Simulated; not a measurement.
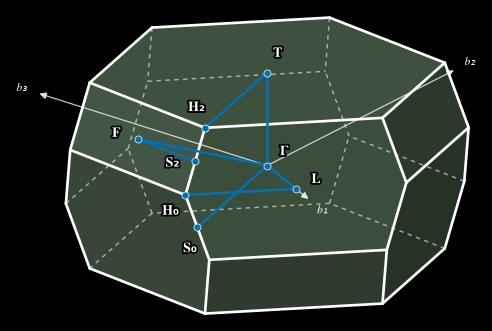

The figure shows the first Brillouin zone with its special points and a band path. Crystal: Cs₂O, a calculation's input that goes back to an entry of the Crystallography Open Database (an earlier step may have relaxed or displaced it). Geometry calculated from the standardised cell; symmetry tolerance 0.002 Å.

Labels and path follow the convention of Hinuma et al. (2017), as computed by seekpath; the arrows show the directions of the reciprocal primitive vectors b₁, b₂, b₃.

Name the Bravais lattice of the crystal.

Answer. A rhombohedral lattice (hR; extended symbol hR1). The zone is a truncated octahedron in its combinatorial type: 14 faces (6 with 4 edges, 8 with 6 edges), 36 edges, 24 vertices.

Write the standard path through the labelled points.

Answer. Γ–T–H₂ | H₀–L–Γ–S₀ | S₂–F–Γ

Run time: the PBE single point behind this (18 atoms in its input) took 11 s (wall time) on 4 threads of Arm Neoverse V1. The host was shared with other jobs. The program was a development build.
